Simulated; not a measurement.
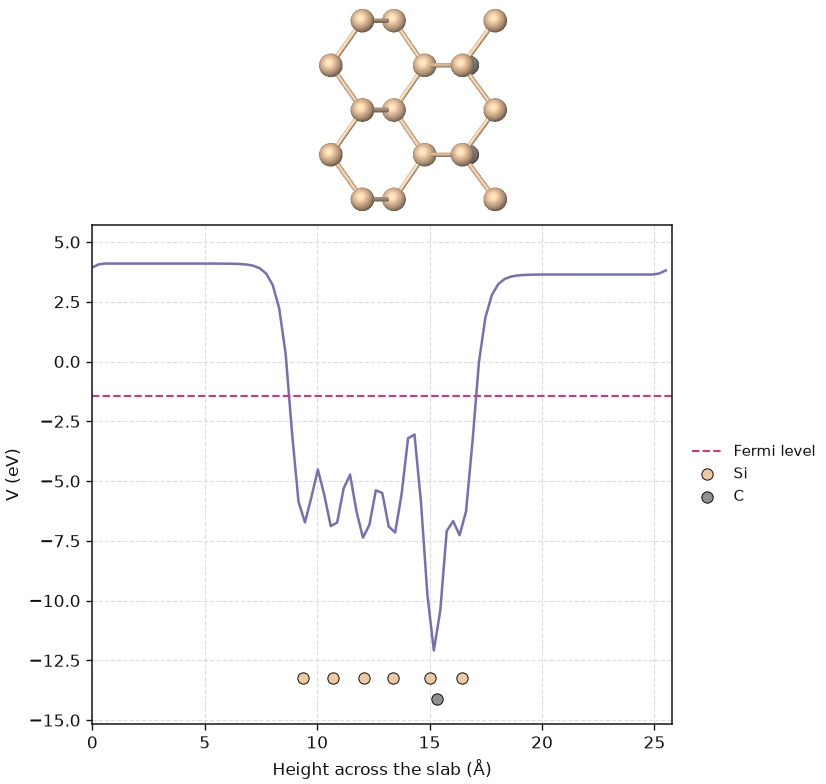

Plane-averaged electrostatic potential energy of an electron across the slab; circles at the bottom mark the heights of the atoms (positions after relaxation). The structure is drawn too.

The input:

```
crystal:
  lattice:
    - [3.8417168285, 0.0, 0.0]
    - [0.0, 3.8417168285, 0.0]
    - [0.0, 0.0, 25.7912600521]
  atoms:
    - { symbol: Si, position: [0.0, 0.5, 0.3295690084] }
    - { symbol: Si, position: [0.0, 0.0, 0.3822322752] }
    - { symbol: Si, position: [0.5, 0.0, 0.4348955421] }
    - { symbol: Si, position: [0.5, 0.5, 0.4872505114] }
    - { symbol: Si, position: [0.0, 0.5, 0.5400001596] }
    - { symbol: Si, position: [0.0, 0.0, 0.5916358883] }
    - { symbol: C, position: [0.5, 0.5, 0.5598421722], spin: 2.0 }
basis:
  ecutwfc: 420
kpoints:
  mp_grid: { grid: [8, 8, 1] }
hamiltonian:
  xc: pbesol
scf:
  occupations: { method: gaussian, width: 0.05 }
output:
  forces: true
  eigenvalues: true
  populations: true
  write_density: true
  write_potential: true
  elf: true
  volumetric_format: npy
magnetization:
  spin_polarized: true
relax:
  adjacent_minimum: "off"
  f_tol: 0.03
  max_steps: 70
  constraints: [{ sites: [0, 1, 2] }]
efield:
  axis: 3
  dipole_correction: true
  ramp_width: 0.04
```

Run as:
```bash
dft run input.yaml --threads 1 --pin off --max-ram 2560MiB --backend cpu --events-out ev --progress --plain --runs-dir out
```

### What is the work function?

The work function is 5.08 eV at the right face and 5.54 eV at the left.

### Do the two faces differ, and what does that say about the slab's dipole?

The vacuum level is 0.46 eV higher at the left than at the right, so the slab carries a dipole along its normal; the ramp in the vacuum, at or near the edge of the plot, is the dipole correction that keeps each side flat.

### How thick are slab and vacuum?

The outermost atoms are 7.1 Å apart, which leaves 18.7 Å of vacuum in a cell 25.8 Å high.

Some starting moments didn't survive the run.

Run time: the PBEsol relaxation behind this (7 atoms in its input) took 2.3 min on one thread of AMD EPYC 9R45 (Zen 5), with a peak memory of 0.8 GiB. The host was shared, and the program was a development build.
